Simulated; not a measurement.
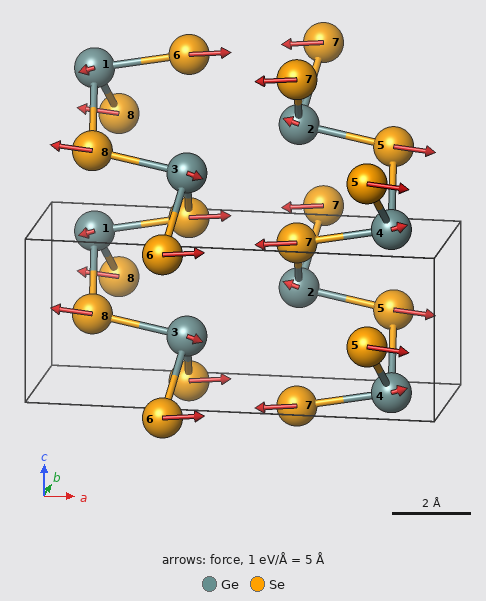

Starting geometry of solid GeSe (built on the measured structure type) with the computed forces as red arrows. Style: ball-and-stick. Shown: the cell of the calculation, repeated 1 × 1 × 2 with one cell outlined, slightly off an axis.

Method: DFT, PBE-D3(BJ), plane waves, PAW. Set-up: plane-wave cutoff 420 eV; k-point mesh 2 × 6 × 6; occupations fermi dirac; smearing width 0.02 eV; no spin polarisation; cell and atoms relaxed; force threshold 0.005 eV/Å.

What follows when this structure is relaxed?

It isn't relaxed: the largest force vector, on Se atoms, is 0.23 eV/Å. The final displacements have little in common with the starting forces (cosine between the two patterns 0.26). The energy falls by 12.1 meV per atom in 6 accepted moves (8 points after the start). Largest force component: 0.23 eV/Å at the start, 0.0023 eV/Å at the end. The pressure goes from 3.32 to −0.01 GPa. The line search rejected the trial step at point 1 of the run, counted from 0. The SCF was repeated once at an unchanged geometry on a basis and grid sized afresh for the cell, which shifted the energy by 0.1 meV per atom at most. The largest moves relative to the cell, 0.046 Å, are those of Ge1, Ge2, Ge3 and Ge4. Ge2 goes along [2 0 3]. Largest moves by element: Ge 0.046 Å, Se 0.034 Å. The volume changes by +4.5 %, with a 10.790 → 11.003 Å (+2.0 %), b 3.820 → 3.883 Å (+1.6 %), c 4.380 → 4.417 Å (+0.8 %). Among the contacts that change: Ge1–Se6 2.538 → 2.580 Å, Ge1–Se8 2.582 → 2.602 Å. The space group stays Pnma (No. 62).

The PBE-D3(BJ) relaxation behind this (8 atoms in its input) took 74 s (wall time) on 2 threads of AMD EPYC 7R13 (Zen 3), with a peak memory of 0.82 GiB. The command was `dft run input.yaml --threads 2 --pin off --max-ram 29491MiB --backend cpu --events-out ev --progress --plain --runs-dir out`. The host was shared with other jobs. The program was a development build.
